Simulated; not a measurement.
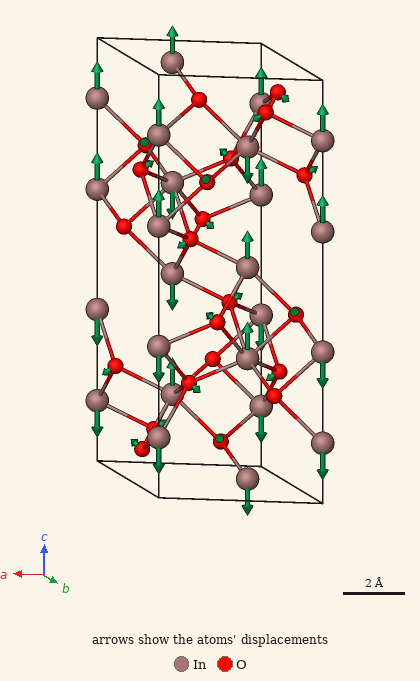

The lowest optical mode of a crystal of In$_{2}$O$_{3}$, space group R-3c (No. 167), at the zone centre. The green arrows are the displacements of the atoms (eigenvector over the root of the mass), of arbitrary overall length and sign. Style: ball-and-stick. Shown: the conventional cell (3 times the calculation's cell), from a free direction. Lengths and directions refer to the drawn axes.

Computed with DFT LDA, scalar-relativistic, plane waves, PAW.

The input:
```yaml
crystal:
  lattice:
    - [2.7308926294, 1.5766815947, 4.7907162607]
    - [-2.7308926294, 1.5766815947, 4.7907162607]
    - [0.0, -3.1533631895, 4.7907162607]
  atoms:
    - { symbol: In, position: [0.3576778378, 0.3576778378, 0.3576778378] }
    - { symbol: In, position: [0.1423221622, 0.1423221622, 0.1423221622] }
    - { symbol: In, position: [0.6423221622, 0.6423221622, 0.6423221622] }
    - { symbol: In, position: [0.8576778378, 0.8576778378, 0.8576778378] }
    - { symbol: O, position: [0.5455327437, 0.9544672563, 0.25] }
    - { symbol: O, position: [0.25, 0.5455327437, 0.9544672563] }
    - { symbol: O, position: [0.9544672563, 0.25, 0.5455327437] }
    - { symbol: O, position: [0.4544672563, 0.0455327437, 0.75] }
    - { symbol: O, position: [0.75, 0.4544672563, 0.0455327437] }
    - { symbol: O, position: [0.0455327437, 0.75, 0.4544672563] }
basis:
  ecutwfc: 420
kpoints:
  mp_grid: { grid: [6, 6, 6] }
hamiltonian:
  xc: lda
scf:
  occupations: { method: gaussian, width: 0.05 }
output:
  eigenvalues: true
phonons:
  method: fd
  supercell: [1, 1, 1]
  amplitude: 0.02
  eigenvectors: true
  dielectric: false
```

Run as
```bash
dft run input.yaml --threads 2 --pin off --max-ram 5120MiB --backend cpu --events-out ev --progress --plain --runs-dir out
```

Frequencies are those without the non-analytic (LO–TO) term.

> Is the structure stable against all modes at this point?

Yes: this softest mode has a real frequency, and so have all others here. That speaks for this wave vector alone: the rest of the zone isn't judged here. This is the A₂g mode at 127 cm⁻¹, the lowest optical level, silent by symmetry (neither infrared- nor Raman-active). Atoms of one kind move against one another, with no net shift of any sublattice; the kinetic energy is shared as In 97 %, O 3 %.

Run time: a run of the LDA phonon calculation behind this needed 6.9 min (wall time) on 2 threads of Intel Xeon at 2.5 GHz (Skylake/Cascade Lake), with a peak memory of 0.84 GiB. The host was shared, so the time is rough. The program was a development build.
